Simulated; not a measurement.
# BP: what the fields show

The calculation's input:

```
crystal:
  lattice:
    - [0.0, 2.3167922096, 2.3167922096]
    - [2.2741518622, 0.0426403474, 2.2741518622]
    - [2.2741518622, 2.2741518622, 0.0426403474]
  atoms:
    - { symbol: B, position: [0.0, 0.0, 0.0] }
    - { symbol: P, position: [0.75, 0.75, 0.75] }
basis:
  ecutwfc: 420
kpoints:
  mp_grid: { grid: [10, 10, 10] }
hamiltonian:
  xc: pbe
scf:
  occupations: { method: gaussian, width: 0.05 }
output:
  forces: true
  stress: true
  eigenvalues: true
  write_density: true
  write_potential: true
  elf: true
  volumetric_format: npy
```

Run with:

```sh
dft run input.yaml --threads 1 --pin off --max-ram 2560MiB --backend cpu --events-out ev --progress --plain --runs-dir out
```

Below, planes, directions and counts refer to the conventional cell (a = 3.16 Å, b = 3.28 Å, c = 4.55 Å, α = 90.00°, β = 90.00°, γ = 90.00°).

Space group Imm2; changed on purpose from its base cell (strain +0.0375 x Voigt [0, 0, 0, 1, 0, 0], atoms carried along).

Theory: DFT PBE, scalar-relativistic, plane waves, PAW.

Core electrons are frozen (PAW), and the valence fields are smoothed inside the atomic spheres.

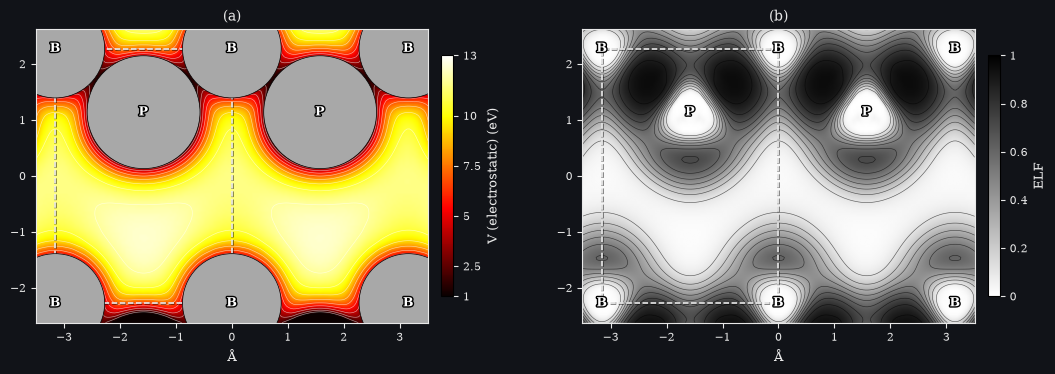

Figure 1. (a) electrostatic potential energy of an electron; (b) ELF on the (010) plane of the conventional cell. Grey discs cover the atomic cores in the potential map.

> Interpret the plot.

The section cuts through B and P sites. B–P (1.94 Å): the ELF peaks at about 0.95 between the atoms; localised, covalent bonding. Outside the cores the potential energy rises away from the atoms and is highest about 1.9 Å from the nearest atoms; its zero is arbitrary.

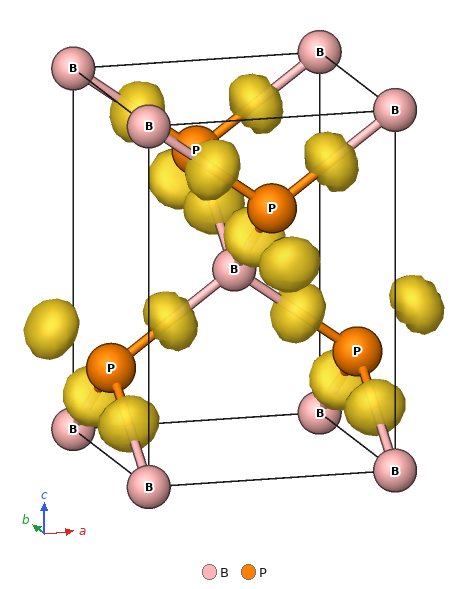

Figure 2. Isosurface of the electron localisation function at 0.9 (yellow), seen slightly off an axis. Core shells and regions of very low density are left out. Sticks mark near contacts.

> What do the ELF domains correspond to?

The surface consists of eight regions between bonded B–P atoms (shared pairs), counted in one cell of 4 atoms. Regions shared between cells count once.


 B–P (1.99 Å): the ELF peaks at about 0.95 between the atoms: localised, covalent bonding.

> Does the calculation make it a metal, or give it a gap?

It is gapped, with a Kohn–Sham gap of 1.1 eV at the computed k-points (the band edges may lie off the mesh, which would make the gap smaller).

Run time: the PBE single point behind this (2 atoms in its input) needed 4.7 s of wall time on one thread of Arm Neoverse V2, with a peak memory of 0.32 GiB. The host was shared with other jobs. The program was a development build.
